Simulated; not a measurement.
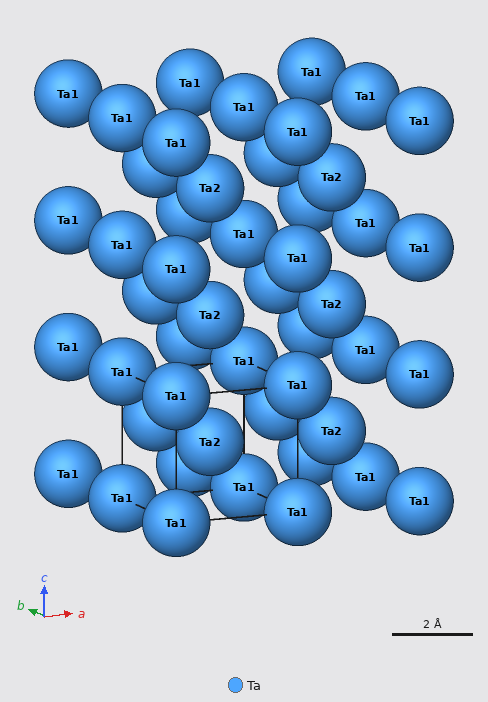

**Figure 1.** The input geometry (spheres-only view of the cell of the calculation, set on other vectors, repeated 2 × 2 × 3, seen slightly off an axis; atoms are numbered from 1 in the order of the input).

# Ta: single-point calculation

- system: Ta (I4/mmm, 2 atoms in the cell)
- method: DFT, PBE, plane waves, norm-conserving potentials, spin-polarised

The structure derives from a Materials Project entry. Figures and captions count atoms from 1; the log counts them from 0 in places.

What the program printed:
```
Warning: basis.ecutwfc = 420 eV is below the records' recommended 1000 eV, and the density's cutoff is lower with it unless basis.ecutrho_ratio is high enough to keep the records' density cutoff: compare with a run at a higher cutoff
band count auto-derived: 34 (N_el = 54.0; filled up to band 27; 33 by the electrons, moments and atoms)
Engine: dft, x86_64-unknown-linux-gnu
Pseudopotentials: kind: nc
Pseudopotential: Ta, nc, valence charge 27, recommended cutoff 1000 eV (normal), Ta.nc.paw
Functional definition: PBE
  parameter kappa = 0.804
  parameter beta = 0.06672455060314922
  exchange = pbe_x(kappa = kappa, mu = beta*pi^2/3)
  correlation = pbe_c(beta = beta)
Crystal: 2 atoms, lattice volume = 36.412 Å³
Basis set: ecut = 420 eV, 723 PW (Γ), exchange–correlation on 48×48×48 points (8 copies of the dense FFT grid, shifted against one another)
Bands: 34, of which v1, the nominal top of the filled ones, is band 27 counted from 1 (26 counted from 0)
Symmetry: 32 space group operations
Space group: I4/mmm (ITA 139), of the structure as read, at distance tolerance 3.3e-5 Å
k-points: 405 of 4096
Non-local potential: Ta, projectors of the file, l = 0: 2, l = 1: 2, l = 2: 2, l = 3: 2
Initial density: superposition of atomic densities (chi_scale 0.1, normalization cell)
Initial wavefunctions: pseudopotential atomic-orbital guess
Functional: x = pbe(κ = 0.804, μ = 0.2195149727645171), c = pbe(β = 0.06672455060314922)
SCF iter   1: F=—  HF=-15822.723718 eV  |F-HF|=—  |Δ(HF+E_count)|=         —  Δρ=5.09e-1 (↑5.09e-1 ↓5.09e-1)  dr2=1.18e2  dr2_m=0.00e0  M=0.000 μB ∫|m|=0.000 μB  β_m=0.50  ethr=3.10e-3  ⟨swp⟩=3.7  Hψ=51348  notcnv=0  defer=3
preconditioner: auto → Kerker (q_TF=auto, 2.914 Å⁻¹)  [metal: Δε(μ)=0.002 eV  Ē_g=16.826 eV  σ=0.100 eV  W_gap=0.01  n_scr=18 (ndim 8)  ℏωp=43.5 eV  f_vac=0.000  D(μ)=2.62/eV (n_scr^D=26)]
spin=Collinear: Kerker preconditioning applied to the charge; magnetization (m = ρ↑ − ρ↓) channel mixes plain (no charge-response kernel on spin).
SCF iter   2: F=—  HF=-15788.290968 eV  |F-HF|=—  |Δ(HF+E_count)|=    3.44e1  Δρ=2.45e-1 (↑2.45e-1 ↓2.45e-1)  dr2=2.58e1  dr2_m=0.00e0  M=0.000 μB ∫|m|=0.000 μB  β_m=0.50  ethr=3.10e-3  ⟨swp⟩=3.8  Hψ=41567  notcnv=0  defer=715  κ⁻¹=1.0e0(r=1)
SCF iter   3: F=—  HF=-15775.151111 eV  |F-HF|=—  |Δ(HF+E_count)|=    1.31e1  Δρ=6.72e-2 (↑6.72e-2 ↓5.27e-2)  dr2=1.55e-1  dr2_m=1.08e0  M=3.297 μB ∫|m|=3.297 μB  ethr=3.10e-3  ⟨swp⟩=3.1  Hψ=33323  notcnv=0  defer=691
Mixer restart at iter 3: flushing history
SCF iter   4: F=—  HF=-15777.135119 eV  |F-HF|=—  |Δ(HF+E_count)|=         —  Δρ=4.62e-2 (↑3.52e-2 ↓4.62e-2)  dr2=1.06e-1  dr2_m=4.43e-1  M=1.236 μB ∫|m|=1.236 μB  β_m=0.80  ethr=2.88e-4  ⟨swp⟩=4.3  Hψ=59517  notcnv=0  defer=598
SCF iter   5: F=—  HF=-15777.427966 eV  |F-HF|=—  |Δ(HF+E_count)|=   2.93e-1  Δρ=2.06e-2 (↑1.49e-2 ↓2.06e-2)  dr2=3.03e-2  dr2_m=7.48e-2  M=0.769 μB ∫|m|=0.770 μB  β_m=2.00  ethr=1.96e-4  ⟨swp⟩=1.5  Hψ=34336  notcnv=0  defer=702  κ⁻¹=1.0e0(r=1)
SCF iter   6: F=—  HF=-15777.513461 eV  |F-HF|=—  |Δ(HF+E_count)|=   8.55e-2  Δρ=5.65e-3 (↑4.73e-3 ↓5.65e-3)  dr2=1.02e-3  dr2_m=8.08e-3  M=0.192 μB ∫|m|=0.192 μB  β_m=2.00  ethr=5.62e-5  ⟨swp⟩=2.0  Hψ=41578  notcnv=0  defer=704  κ⁻¹=7.6e-3(r=2)
SCF iter   7: F=—  HF=-15777.518241 eV  |F-HF|=—  |Δ(HF+E_count)|=   4.78e-3  Δρ=1.48e-3 (↑1.41e-3 ↓1.48e-3)  dr2=6.60e-5  dr2_m=6.52e-4  M=0.091 μB ∫|m|=0.091 μB  β_m=2.00  ethr=1.88e-6  ⟨swp⟩=2.0  Hψ=39307  notcnv=0  defer=704  κ⁻¹=1.4e-3(r=3)
Mixer restart at iter 7: flushing history
SCF iter   8: F=—  HF=-15777.519328 eV  |F-HF|=—  |Δ(HF+E_count)|=         —  Δρ=2.80e-4 (↑2.80e-4 ↓2.80e-4)  dr2=3.29e-5  dr2_m=0.00e0  M=0.000 μB ∫|m|=0.000 μB  β_m=0.50  ethr=1.22e-7  ⟨swp⟩=4.7  Hψ=37331  notcnv=0  defer=142
SCF iter   9: F=—  HF=-15777.447013 eV  |F-HF|=—  |Δ(HF+E_count)|=   7.23e-2  Δρ=3.06e-4 (↑3.06e-4 ↓3.06e-4)  dr2=3.37e-5  dr2_m=0.00e0  M=0.000 μB ∫|m|=0.000 μB  β_m=0.50  ethr=6.09e-8  ⟨swp⟩=3.0  Hψ=38209  notcnv=0  defer=164  κ⁻¹=1.0e0(r=1)
SCF iter  10: F=—  HF=-15777.447011 eV  |F-HF|=—  |Δ(HF+E_count)|=   1.27e-6  Δρ=2.38e-4 (↑2.38e-4 ↓2.38e-4)  dr2=2.07e-5  dr2_m=0.00e0  M=0.000 μB ∫|m|=0.000 μB  β_m=0.50  ethr=6.09e-8  ⟨swp⟩=1.0  Hψ=13104  notcnv=0  defer=164  κ⁻¹=5.4e-2(r=2)
SCF iter  11: F=—  HF=-15777.447011 eV  |F-HF|=—  |Δ(HF+E_count)|=   3.88e-7  Δρ=2.94e-5 (↑2.94e-5 ↓2.94e-5)  dr2=7.59e-7  dr2_m=0.00e0  M=0.000 μB ∫|m|=0.000 μB  β_m=0.50  ethr=3.83e-8  ⟨swp⟩=2.1  Hψ=22836  notcnv=0  defer=164  κ⁻¹=9.5e-5(r=3)
SCF iter  12: F=-15777.447011 eV  HF=-15777.447011 eV  |F-HF|=1.44e-10  |Δ(HF+E_count)|=   3.77e-7  Δρ=1.16e-5 (↑1.16e-5 ↓1.16e-5)  dr2=3.60e-8  dr2_m=0.00e0  M=0.000 μB ∫|m|=0.000 μB  ethr=1.85e-10  ⟨swp⟩=5.5  Hψ=57223  notcnv=0
SCF 1 converged in 12 iterations: F = -15777.447011 eV  dr2 = 3.60e-8
```

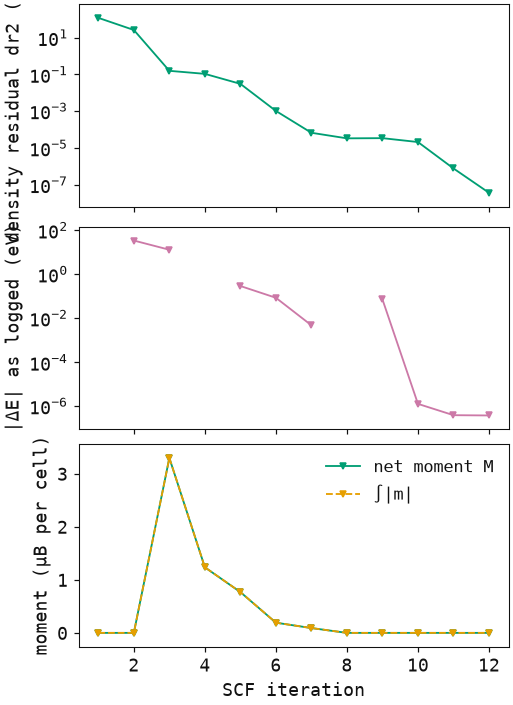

**Figure 2.** Convergence of the self-consistent field: density residual dr2, size of the energy change and magnetic moment against the SCF iteration. The residual falls almost steadily, with no more than small rises. The net moment starts and ends at 0.0 μB per cell, with excursions between 0.0 and 3.3 on the way, and ∫|m| falls to zero.

```
this state was not tested for a lower state beside it, because the mixer in use, unlike msr1, does not test its closes by its own steps (another_mixer; see scf.mixing.algorithm and scf.lower_state_search)
SCF converged after 12 iterations
Magnetization: 0.0000 μB (27.0000 up, 27.0000 down)
Absolute magnetization: 0.0000 μB (∫|ρ↑−ρ↓|)
Spin contamination: 0.0000 ħ² per cell (⟨S²⟩ above its minimum at these occupations)
Per-site moments (μB) at R_I (Å): [(0.0, 1.184260040379975), (0.0, 1.184260040379975)]
Free energy (F): -15777.447011 eV
Harris-Foulkes:  -15777.447011 eV  (|F-HF|=1.44e-10)
Internal energy: -15777.429345 eV  (E = F + TS)
E sigma→0 (E₀):  -15777.438178 eV
Entropy (-TS):   -0.017665 eV (-8.833 meV/atom)
Fermi energy:    25.358220 eV
--- Per-component energies (eV) ---
  E_band       = 188.391709
  E_kinetic    = 6135.762143
  E_local      = -8596.283847  (includes V_loc(G=0)·N_el)
  E_nonlocal   = -2364.524974
  E_hartree    = 3203.254391
  E_xc         = -2629.974098
  E_vxc        = -1393.076589  (∫ρ·V_xc dr)
  E_ewald      = -11525.662962
  E_smearing   = -0.017665  (= −TS)
  E_closure    = 0.000000  (closes the sum)
  Σ components = -15777.447011   (vs F -15777.447011, Δ=0.00e0)
--- Forces (eV/Å), atoms counted from 1 ---
  atom   1  Ta     0.00000000     0.00000000    -0.00000000
  atom   2  Ta    -0.00000000     0.00000000    -0.00000000
  max |Σ_I F_I| component: 2.18e-28 eV/Å
--- Stress (GPa, compression-positive) ---
      -50.441462      -0.000000       0.000000
        0.000000     -61.902634       0.000000
        0.000000       0.000000     -61.902634
  P = ⅓ Tr σ = -58.0822 GPa (-580.822 kbar)
--- Band table (eV; the first three rows and the last of 810) ---
  k-point 0 ↑: bands = ["-51.3770", "-51.3117", "-15.2371", "-15.2371", "-15.2067", "-14.8010", "-14.7985", "-14.7985", "8.9861", "9.3671", "9.7444", "9.7444", "10.3158", "10.3158", "10.8970", "11.9658", "12.2245", "12.2245", "12.4713", "12.4890", "13.5985", "13.5985", "18.6725", "22.1821", "22.2362", "25.4500", "25.7252", "25.7252", "28.0328", "28.3758", "30.1598", "30.1598", "30.2629", "34.5835"]
  k-point 1 ↑: bands = ["-51.3856", "-51.3118", "-15.2360", "-15.2328", "-15.2027", "-14.8060", "-14.8047", "-14.8026", "9.0142", "9.3918", "9.7631", "9.7770", "10.2730", "10.2927", "10.7472", "11.6454", "11.9901", "12.2511", "12.2537", "12.3569", "12.4255", "13.3275", "18.7461", "22.2340", "22.2811", "25.4513", "25.7240", "25.7615", "27.9708", "28.3817", "29.9687", "30.0310", "30.1052", "34.2257"]
  k-point 2 ↑: bands = ["-51.3772", "-51.3118", "-15.2325", "-15.2199", "-15.1907", "-14.8279", "-14.8158", "-14.8147", "9.0986", "9.4652", "9.8187", "9.8750", "10.6254", "10.9843", "11.0815", "12.0638", "12.3310", "12.3418", "12.3914", "12.4795", "12.5931", "12.6077", "18.9686", "22.3810", "22.4148", "25.4590", "25.7316", "25.8683", "27.7634", "28.4396", "29.4816", "29.4937", "29.9456", "33.3637"]
  k-point 404 ↓: bands = ["-51.3069", "-51.3069", "-15.1030", "-15.1030", "-15.0845", "-15.0845", "-15.0845", "-15.0845", "12.3810", "12.3810", "12.3810", "12.3810", "12.5724", "12.5724", "12.7050", "12.7050", "12.8576", "12.8576", "12.8576", "12.8576", "13.3675", "13.3675", "24.2197", "24.2197", "24.2197", "24.2197", "24.3516", "24.3516", "28.7453", "28.7453", "28.9230", "28.9230", "33.2794", "33.2794"]
```

This output came from the following input.

Input file:
```yaml
crystal:
  lattice:
    - [3.2526811433, 0.0, 0.0]
    - [0.0, 3.3458257909, 0.0]
    - [0.0, 0.0, 3.3458257909]
  atoms:
    - { symbol: Ta, position: [0.0, 0.0, 0.0] }
    - { symbol: Ta, position: [0.5, 0.5, 0.5] }
basis:
  ecutwfc: 420
kpoints:
  mp_grid: { grid: [16, 16, 16] }
hamiltonian:
  xc: pbe
  pseudopotentials: { kind: nc }
scf:
  occupations: { method: gaussian, width: 0.1 }
  mixing: { algorithm: anderson, beta: 0.5 }
output:
  forces: true
  eigenvalues: true
  stress: true
magnetization:
  spin_polarized: true
```

Launched with:
```bash
dft run input.yaml --threads 1 --pin off --max-ram 2560MiB --backend cpu --events-out ev --progress --plain --runs-dir out
```

Results in brief:

- outcome: converged
- space group (tolerance 0.01 Å): I4/mmm (139)
- electrons treated: 54
- free energy: −15777.4470 eV
- Fermi energy: 25.358 eV
- gap on the k-point mesh: none (metallic)
- net moment of the cell: 0.00 μB
- integrated absolute moment: 0.00 μB
- pressure: −58.08 GPa
- largest force (length of the vector): under 0.001 eV/Å
- hardware: 1 thread of Intel Xeon (Granite Rapids), 32 GiB of memory available, shared host
- wall time: 18 s
- peak memory: 0.72 GiB

Settings noted for this run: magnetization set to {"spin_polarized": true}; scf.mixing.algorithm set to anderson; scf.mixing.beta set to 0.5; hamiltonian.pseudopotentials set to {"kind": "nc"}. These settings are looser than, or depart from, a standard set-up, so the numbers are not reference values for this system. Warnings of the run: the cutoff is below the recommended one; spin is on but no starting moments are given; no lower state was ruled out. Spin–orbit coupling is left out, which matters for Ta.
